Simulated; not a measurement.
## Mg$_{2}$ZnO$_{3}$: band-structure calculation (part 2 of 2)

Continued. System: Mg$_{2}$ZnO$_{3}$ (6 atoms in the cell). Method: DFT, HSE06, plane waves, PAW, no spin polarisation; cutoff 420 eV, 6×6×2 k-mesh, fixed occupations. The structure derives from a Materials Project entry. The geometry comes from this level: r2SCAN (a point of a series of strains). It belongs to a series of runs on one base structure; here: biaxial_xy strain -0.9%.

Geometry of the input (Å; fractional positions):
```
2.9658  0.0000  0.0000
-1.4829  2.5684  0.0000
0.0000  0.0000  7.3061
Mg 0.3333  0.6667  0.6657
Mg 0.6667  0.3333  0.3343
Zn 0.0000  0.0000  0.0000
O  0.3333  0.6667  0.1721
O  0.6667  0.3333  0.8279
O  0.0000  0.0000  0.5000
```

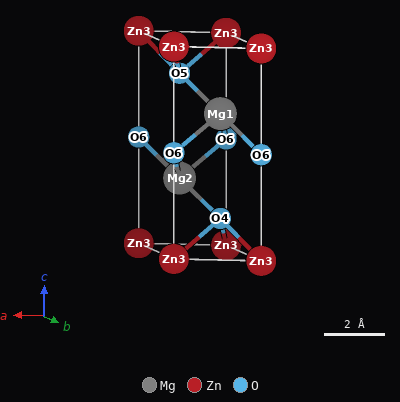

Figure 1. The structure (ball-and-stick view of the cell of the calculation, seen at an oblique angle; atoms are numbered from 1 in the order of the input).

## Output, continued
```
  k-point 1: bands = ["-69.0124", "-69.0078", "-33.9535", "-33.9079", "-33.8906", "-33.8906", "-33.8866", "-33.8866", "-11.3232", "-11.1253", "-10.0565", "1.1491", "1.8851", "1.8851", "2.5418", "2.5418", "3.3055", "5.7240", "5.7801", "7.1218", "7.1218", "7.1271", "7.1271", "7.8971", "7.8971", "14.0661", "15.3820", "16.9417", "22.1471", "23.0144"]
  k-point 2: bands = ["-69.0105", "-69.0065", "-33.9480", "-33.9143", "-33.9034", "-33.9002", "-33.8957", "-33.8892", "-11.2647", "-10.4604", "-10.1983", "1.6200", "1.7477", "1.9675", "2.4021", "2.5146", "3.7402", "4.0557", "6.0952", "6.1201", "6.5516", "6.6820", "7.2403", "7.6018", "7.6538", "14.3850", "17.7478", "17.8372", "21.2892", "21.7229"]
  k-point 13: bands = ["-69.0030", "-69.0030", "-33.9440", "-33.9417", "-33.9417", "-33.9270", "-33.9087", "-33.9087", "-9.9671", "-9.9671", "-9.6440", "1.7504", "1.7504", "2.0790", "2.2080", "2.2080", "3.6918", "3.9990", "3.9990", "4.4688", "5.2939", "5.2939", "6.0746", "6.8174", "6.8174", "18.2837", "19.5881", "19.5881", "20.2118", "21.5539"]
```

## File bands.tsv
```
# k_distance	band_0	band_1	band_2	band_3	band_4	band_5	band_6	band_7	band_8	band_9	band_10	band_11	band_12	band_13	band_14	band_15	band_16	band_17	band_18	band_19	band_20	band_21	band_22	band_23	band_24	band_25	band_26	band_27	band_28	band_29
# fermi_ev = 7.897147
# lock_threshold_ev = 1e-6
# [0, 0, 0] at k_distance = 0.000000
# [0.5, 0, 0] at k_distance = 1.223152
# [0.3333333333, 0.3333333333, 0] at k_distance = 1.929339
# [0, 0, 0.5] at k_distance = 3.405719
# [0.5, 0, 0.5] at k_distance = 4.628871
# [0.3333333333, 0.3333333333, 0.5] at k_distance = 5.335058
# levels_relative_to = fermi_ev
# free_energy_ev = -8875.135063
# largest_residual_norms_ev = 7.248e-5 1.210e-4 1.544e-4 1.926e-4 2.250e-4 2.095e-4 2.098e-4 2.190e-4 3.337e-4 3.407e-4 2.492e-4 1.341e-3 1.592e-3 1.587e-3 2.232e-3 2.356e-3 1.348e-3 1.108e-3 1.406e-3 1.582e-3 1.071e-3 1.118e-3 1.001e-3 1.318e-3 1.307e-3 5.185e-4 8.944e-4 1.111e-3 1.462e-3 1.968e-3
0.000000	-76.909514	-76.904922	-41.850802	-41.804912	-41.787771	-41.787771	-41.783758	-41.783758	-19.448373	-18.507920	-18.254846	-6.492415	-6.011525	-6.011525	-5.355155	-5.355155	-4.330391	-3.957175	-0.993367	-0.993367	-0.525670	-0.441955	-0.441954	-0.110441	-0.110441	5.093780	8.541448	8.952306	13.758095	14.320346
1.223152	-76.901759	-76.900115	-41.863254	-41.852323	-41.817261	-41.806546	-41.802517	-41.795462	-18.002474	-17.981017	-17.629907	-6.707566	-6.045208	-5.950027	-5.308104	-5.122195	-5.087643	-4.833413	-3.954266	-2.167105	-2.023902	-1.886667	-1.298885	-0.910559	-0.460513	9.042928	9.579390	10.814440	11.585303	13.787541
1.929339	-76.900157	-76.900157	-41.841185	-41.838821	-41.838821	-41.824109	-41.805850	-41.805850	-17.864365	-17.864365	-17.541251	-6.156298	-6.156298	-5.738785	-5.681880	-5.681880	-4.009548	-3.947206	-3.561346	-3.561346	-3.175251	-3.175251	-1.530766	-0.802498	-0.802498	10.261334	11.368586	11.368586	12.399969	13.852203
3.405719	-76.909520	-76.904922	-41.850677	-41.805039	-41.787768	-41.787768	-41.783761	-41.783761	-19.220354	-19.022407	-17.953679	-6.748075	-6.012007	-6.012007	-5.355304	-5.355304	-4.591688	-2.173174	-2.117082	-0.775390	-0.775390	-0.770057	-0.770057	0.000000	0.000000	6.169002	7.484898	9.044551	14.249914	15.117252
4.628871	-76.901756	-76.900118	-41.863247	-41.852350	-41.817232	-41.806551	-41.802525	-41.795457	-18.016107	-17.962400	-17.635056	-6.795783	-6.123879	-5.950798	-5.368944	-5.087642	-4.816244	-4.603513	-3.862583	-2.774831	-2.184449	-1.915814	-1.488524	-0.374072	-0.361259	8.760317	9.317395	11.209281	12.677235	12.862152
5.335058	-76.900156	-76.900156	-41.841186	-41.838835	-41.838835	-41.824108	-41.805837	-41.805837	-17.864296	-17.864296	-17.541103	-6.146750	-6.146750	-5.818179	-5.689109	-5.689109	-4.205373	-3.898186	-3.898186	-3.428339	-2.603268	-2.603268	-1.822530	-1.079710	-1.079710	10.386576	11.690906	11.690906	12.314660	13.656721
```

## File v_z.tsv
```
# z_ang	v_es[eV]	v_tot[eV]
# format = dft-planar-average/11
# xc	hse06
# density_cutoff_ev	1680
# datasets	Mg=:simpson_from_first_knot:soft:fock:shift=0	Zn=:simpson_from_first_knot:soft:fock:shift=0	O=:simpson_from_first_knot:soft:fock:shift=0
# lattice	2.965779111	0.000000000	0.000000000
# lattice	-1.482889556	2.568440052	0.000000000
# lattice	0.000000000	0.000000000	7.306105130
# sites	6
# site	12	0.000000000	1.712293368	4.863805868
# site	12	1.482889556	0.856146684	2.442299262
# site	30	0.000000000	0.000000000	0.000000000
# site	8	0.000000000	1.712293368	1.257043314
# site	8	1.482889556	0.856146684	6.049061816
# site	8	0.000000000	0.000000000	3.653052565
0.000000	2.052948e-1	-1.016482e1
0.146122	6.431775e-1	-9.653769e0
0.292244	1.836778e0	-8.229382e0
0.438366	3.637013e0	-6.118704e0
0.584488	5.305569e0	-4.200069e0
0.730611	5.904306e0	-3.583802e0
0.876733	5.899826e0	-3.814692e0
1.022855	5.277400e0	-4.678308e0
1.168977	4.491287e0	-5.585589e0
1.315099	4.303805e0	-5.746593e0
1.461221	4.712944e0	-5.063192e0
1.607343	5.453103e0	-3.895710e0
1.753465	5.947415e0	-2.987278e0
1.899587	5.526744e0	-3.090024e0
2.045709	3.300656e0	-5.087938e0
2.191832	3.951185e-1	-7.813198e0
2.337954	-1.560823e0	-9.644703e0
2.484076	-1.945921e0	-9.997578e0
2.630198	-5.560413e-1	-8.674943e0
2.776320	2.079243e0	-6.180784e0
2.922442	4.995207e0	-3.448240e0
3.068564	6.368462e0	-2.339592e0
3.214686	6.130918e0	-2.963652e0
3.360808	5.352839e0	-4.190440e0
3.506930	4.569650e0	-5.331195e0
3.653053	4.273688e0	-5.737361e0
3.799175	4.569650e0	-5.331195e0
3.945297	5.352839e0	-4.190440e0
4.091419	6.130918e0	-2.963652e0
4.237541	6.368462e0	-2.339592e0
4.383663	4.995207e0	-3.448240e0
4.529785	2.079243e0	-6.180784e0
4.675907	-5.560413e-1	-8.674943e0
4.822029	-1.945921e0	-9.997578e0
4.968151	-1.560823e0	-9.644703e0
5.114274	3.951185e-1	-7.813198e0
5.260396	3.300656e0	-5.087938e0
5.406518	5.526744e0	-3.090024e0
5.552640	5.947415e0	-2.987278e0
5.698762	5.453103e0	-3.895710e0
5.844884	4.712944e0	-5.063192e0
5.991006	4.303805e0	-5.746593e0
6.137128	4.491287e0	-5.585589e0
6.283250	5.277400e0	-4.678308e0
6.429373	5.899826e0	-3.814692e0
6.575495	5.904306e0	-3.583802e0
6.721617	5.305569e0	-4.200069e0
6.867739	3.637013e0	-6.118704e0
7.013861	1.836778e0	-8.229382e0
7.159983	6.431775e-1	-9.653769e0
```

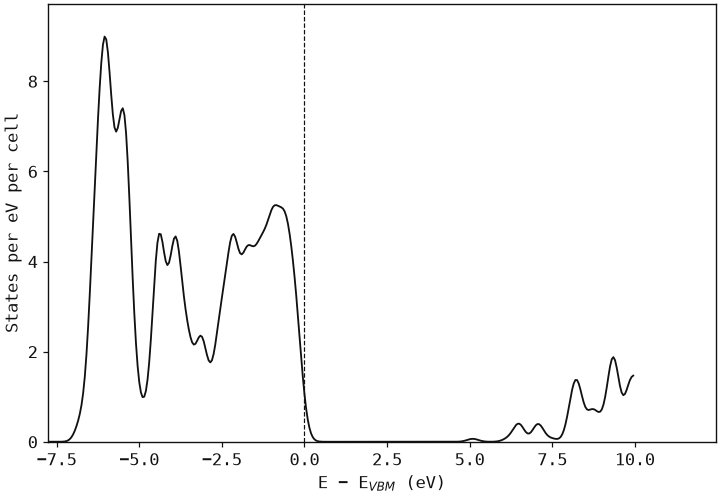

Figure 2. Density of states (the curve is built from the levels of the k mesh with Gaussians 0.4 eV wide, which also blur the band edges), with energies from the valence-band top. There is a gap of 5.09 eV on the k-point mesh. Small ripples come from the finite k-point mesh.

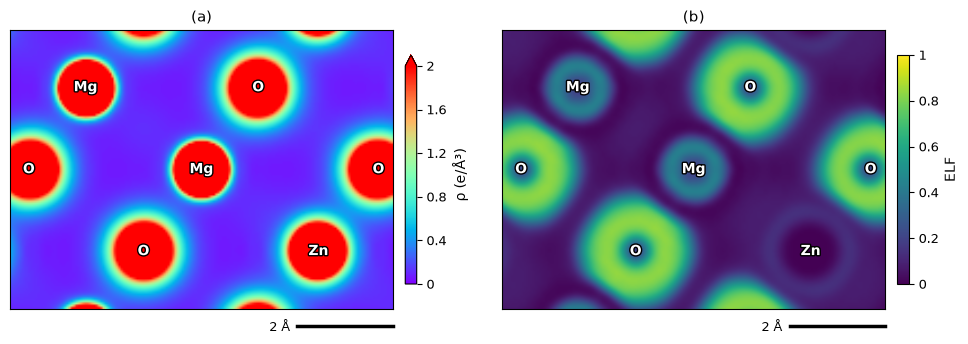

Figure 3. (a) valence charge density (pseudo); (b) electron localisation function on the (110) plane of the conventional cell. Atoms in the plane: Mg, Zn and O. Zn–O (2.12 Å): ρ at the midpoint is about 0.42 e/Å³; the ELF is about 0.15 at the midpoint. Away from the nuclei the density in this plane falls to 0.06 e/Å³ at its lowest. The plotted fields are those of the smooth pseudo-waves, so they aren't physical inside the PAW spheres.

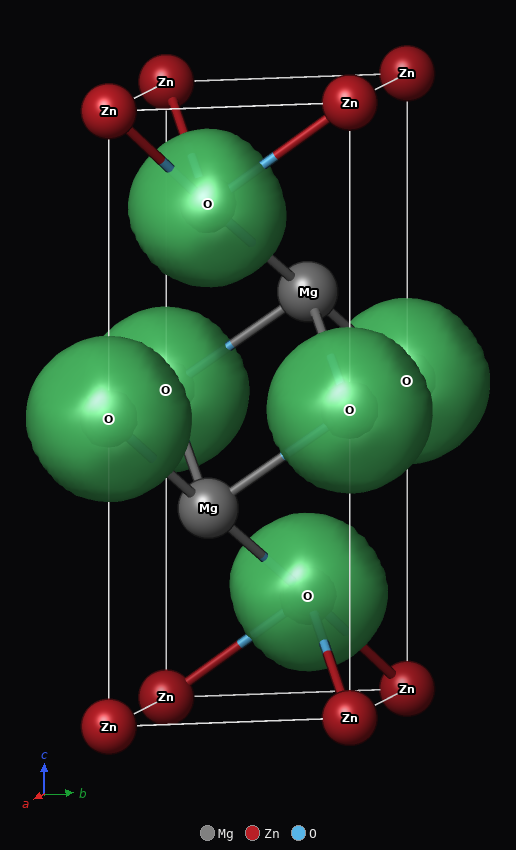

Figure 4. Isosurface of the ELF at 0.65 (green), seen slightly off an axis. Only the valence region is drawn (cores and ρ < 0.01 e/Å³ removed). Sticks mark near contacts. The outline is the cell set on symmetry axes. Profiles from the grid: Mg–O (2.08 Å): the ELF is about 0.30 at the midpoint, which marks a largely ionic contact. Zn–O (2.12 Å): the ELF is about 0.15 at the midpoint.

## Results in brief

- outcome: converged
- space group (tolerance 0.01 Å): P-3m1 (164)
- electrons treated: 50
- free energy: −8875.1351 eV
- Fermi energy: 7.897 eV
- gap on the k-point mesh: 5.09 eV
- pressure: 3.11 GPa
- largest force (length of the vector): 0.029 eV/Å
- hardware: 4 threads of Arm Neoverse V1, 24 GiB of memory available, shared host
- wall time: 25 s (CPU time 87 s)
- peak memory: 1 GiB

## Notes

The program warns: the exchange loop's threshold is looser than advised for the stress; the SCF threshold is looser than advised for the printed stress.
